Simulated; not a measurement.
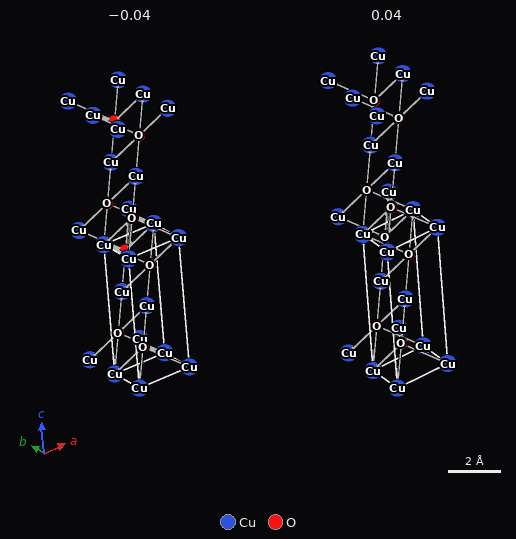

Solid CuO (set up in P1), held at several strains, with the atoms relaxed (per unit of the tabulated number the cell is strained by 1.0 along [−1 −1 −1]). The picture shows the first and the last member. A ball-and-stick model of the cell of the calculation, repeated 1 × 2 × 2 with one cell outlined, seen slightly off an axis.

Computed with an electronic-structure code: PBE, built-in PAW. (plane-wave cutoff 420 eV; k-point mesh 9 × 9 × 5; occupations fermi-dirac; smearing width 0.05 eV; no spin polarisation; atoms relaxed in a fixed cell; force threshold 0.01 eV/Å)

```tsv
strain	energy (meV/atom)
−0.04	15.91
−0.02	?
−0.01	1.63
0	0.00
0.01	−0.35
0.02	0.41
0.04	4.73
```

Fill in the missing row.

Answer. A parabola through three neighbouring rows (−0.04, −0.01, 0) gives, with Lagrange weights, (0.1667)(15.91) + (1.3333)(1.63) + (−0.5000)(0.00) = 4.83 meV/atom. The calculation gives 4.68 meV/atom. The estimate is 0.15 meV/atom too high. The lowest tabulated energy lies at 0.01, so the unstrained cell isn't a minimum along this strain at this level. From the first member to the last: Cu–O 2.032 → 2.203 Å.

The whole series:

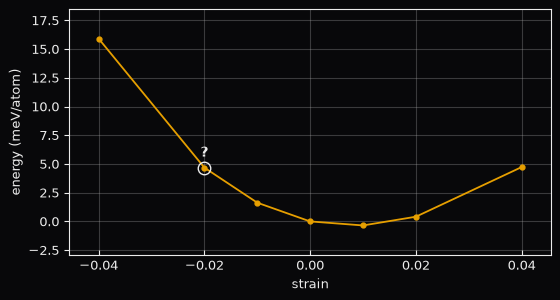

Time and hardware: 7 timed runs behind this (PBE relaxation; inputs of 4 atoms) took 48 to 74 s of wall time each (median 52 s), on 2 threads of Intel Xeon Platinum 8259CL (Skylake/Cascade Lake). Launch command: `dft run input.yaml --threads 2 --pin off --max-ram 5632MiB --backend cpu --events-out ev --progress --plain --runs-dir out`. The hosts were shared, so the times are rough. The program was a development build.
